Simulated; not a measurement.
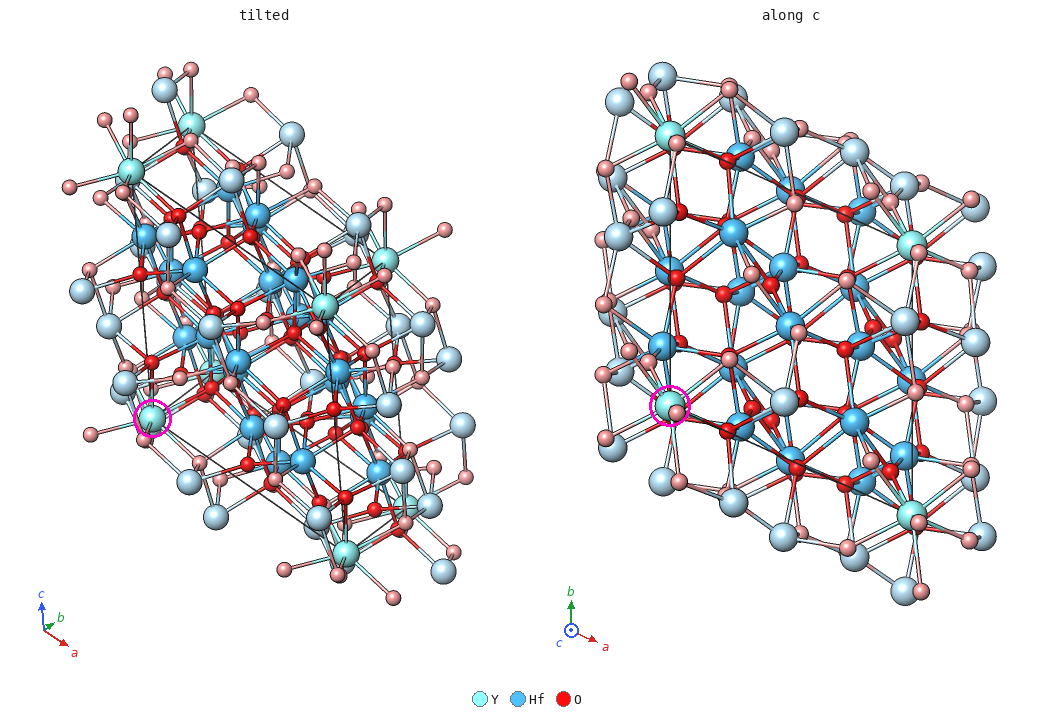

Ball-and-stick representation of a periodic structure, projected slightly off an axis and along the c axis. One cell (the run's own, in a reduced setting) is framed, with atoms on its boundary repeated. Atoms of adjacent cells appear where they bond to atoms in the box, in fainter colours.

The composition is YHf₁₅O₃₂.

Which atoms are bonded to Hf?

Each Hf has seven O. Some metal-metal contacts may not be counted.

Identify the circled atom and its coordination.

It is the only yttrium atom in the cell, bonded to seven O.

Is the bonded network molecular, chain-like, layered or three-dimensional?

The bonds build a three-dimensional framework.

The model was built from a structure as deposited in the Crystallography Open Database, repeated into a supercell with a point defect put in. The atoms were relaxed in a fixed cell with DFT, PBE, plane-wave PAW, scalar-relativistic, frozen cores.

At this level of theory the cell isn't at rest (compressed, at 6 GPa), so its distances can differ from those at equilibrium, the more so the softer the solid.

The run behind this (48 atoms in its input) took 6.9 min (wall time) on 4 threads of Intel Xeon 6975P-C (Granite Rapids), with a peak memory of 6.5 GiB. The command was `dft run input.yaml --threads 4 --pin off --max-ram 8192MiB --backend cpu --events-out ev --progress --plain --runs-dir out`. The host was shared, so the time is rough. The program was a development build.
